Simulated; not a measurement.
System: Pb, space group P6_3/mmc (No. 194).

Starting cell:
```cif
data_structure
_symmetry_space_group_name_H-M 'P 1'
_symmetry_Int_Tables_number 1
_cell_length_a 3.4800
_cell_length_b 3.4800
_cell_length_c 5.5900
_cell_angle_alpha 90.000
_cell_angle_beta 90.000
_cell_angle_gamma 120.000
_cell_volume 58.63
loop_
_atom_site_label
_atom_site_type_symbol
_atom_site_fract_x
_atom_site_fract_y
_atom_site_fract_z
_atom_site_occupancy
Pb1 Pb 0.33333 0.66667 0.25000 1
Pb2 Pb 0.66667 0.33333 0.75000 1
```

One of the inputs:
```
crystal:
  lattice:
    - [3.4800006906, 0.0, 0.0]
    - [-1.7400003453, 3.0137690032, 0.0]
    - [0.0, 0.0, 5.59]
  atoms:
    - { symbol: Pb, position: [0.3333333333, 0.6666666667, 0.25] }
    - { symbol: Pb, position: [0.6666666667, 0.3333333333, 0.75] }
kpoints:
  mp_grid: { grid: [14, 14, 8] }
  band_path:
    path:
      - [0.0, 0.0, 0.0]
      - [0.5, 0.0, 0.0]
      - [0.3333333333, 0.3333333333, 0.0]
      - [0.0, 0.0, 0.0]
      - [0.0, 0.0, 0.5]
      - [0.5, 0.0, 0.5]
      - [0.3333333333, 0.3333333333, 0.5]
      - [0.0, 0.0, 0.5]
      - [0.5, 0.0, 0.5]
    npoints: 8
scf:
  occupations: { method: fermi_dirac, width: 0.08 }
hamiltonian:
  xc: pbe
  pseudopotentials: { kind: all_electron, lapw: { basis_error: 0.0005 } }
output:
  forces: true
  stress: true
  eigenvalues: true
  populations: true
  dos: { projected: true, de: 0.2, e_range: [-14, 8] }
```

Calculation: periodic Kohn-Sham DFT of a crystal at fixed atoms, scaled to the stated factor times the given cell; pressure positive in compression, energy less spherical unpolarised free atoms. Level: PBE, no spin-orbit coupling.

- method: all-electron LAPW
- relativity: scalar
- k mesh: 14×14×8
- occupations: Fermi–Dirac
- smearing width: 0.08 eV
- basis error target: 0.5 (meV/atom)
- nucleus: Gaussian

V(given) is 29.31 Å³/atom.

Predict the energy less free atoms and pressure against V/V(given). The V/V(given) takes the values 0.941, 0.980, 1.000, 1.020, 1.060.

The energy less free atoms falls from −3.4491 eV/atom at V/V(given) 0.941 to −3.5419 eV/atom at 1.060. The pressure falls from 8.135 GPa at V/V(given) 0.941 to 1.122 GPa at 1.060.

```csv
V/V(given),energy less free atoms (eV/atom),pressure (GPa)
0.941,-3.4491,8.135
0.980,-3.4972,5.290
1.000,-3.5143,4.072
1.020,-3.5272,2.981
1.060,-3.5419,1.122
```

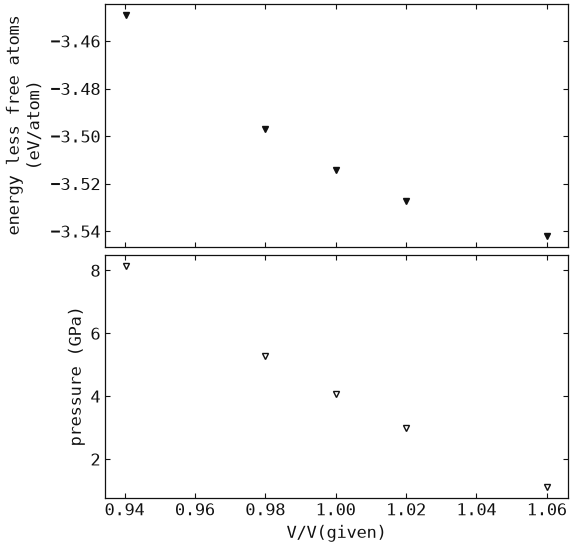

Limits of the calculation: no spin-orbit coupling on heavy atoms; the volumes run don't bracket the minimum of the energy, so any equilibrium value is extrapolated; the atomic fractions, and in a volume scan the shape, are frozen while scaling, which makes layered, chain and framework solids too stiff.

Cost: 5 timed runs behind this (inputs of 2 atoms) took 24 to 33 s of wall time each (median 27 s), on one thread (processor not recorded). The program was a development build.
